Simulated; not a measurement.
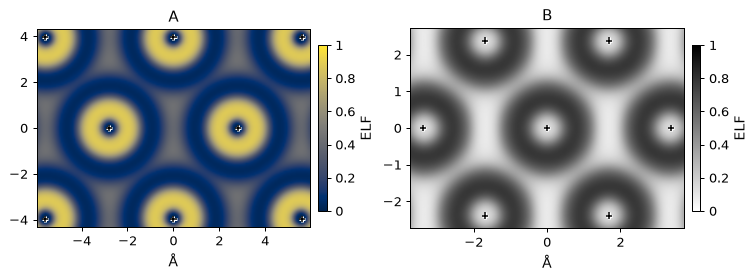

The electron localisation function of 2 systems, each on a plane through atoms (crosses mark nuclei in the plane).

Method: DFT PBEsol, scalar-relativistic, plane waves, PAW.

System 1: Se, the (011̄) plane of the conventional cell. Space group Im-3m; a cell that goes back to a database of computed crystals (as listed there, or changed since), not necessarily the ambient phase.

```yaml
crystal:
  lattice:
    - [3.37532, 0.00000, 0.00000]
    - [0.00000, 3.37532, 0.00000]
    - [0.00000, 0.00000, 3.37532]
  atoms:
    - { symbol: Se, position: [0.00000, 0.00000, 0.00000] }
    - { symbol: Se, position: [0.50000, 0.50000, 0.50000] }
```

System 2: Rb, the (11̄0) plane of the conventional cell. Space group Im-3m; computed without spin polarisation.

```
Rb
1.0
     5.60500    0.00000    0.00000
     0.00000    5.60500    0.00000
     0.00000    0.00000    5.60500
Rb
2
Direct
  0.00000 0.00000 0.00000
  0.50000 0.50000 0.50000
```

**Which map belongs to which system?**

Panel A is system 2, Rb: the plane holds Rb. Rb–Rb (4.85 Å): the ELF is about 0.15 at the midpoint; no localised pair shows between them. Panel B is system 1, Se: the plane holds Se. Se–Se (2.92 Å): the ELF is about 0.35 at the midpoint.

Time and hardware: of two timed runs behind this (PBEsol cell relaxation), the shorter needed 3.2 s of wall time and the longer 16 s, on 1 to 2 threads of Arm Neoverse V1. Launch command of the longer: `dft run input.yaml --threads 1 --pin off --max-ram 4096MiB --backend cpu --events-out ev --progress --plain --runs-dir out`. The hosts were shared, so the times are rough. The program was a development build.
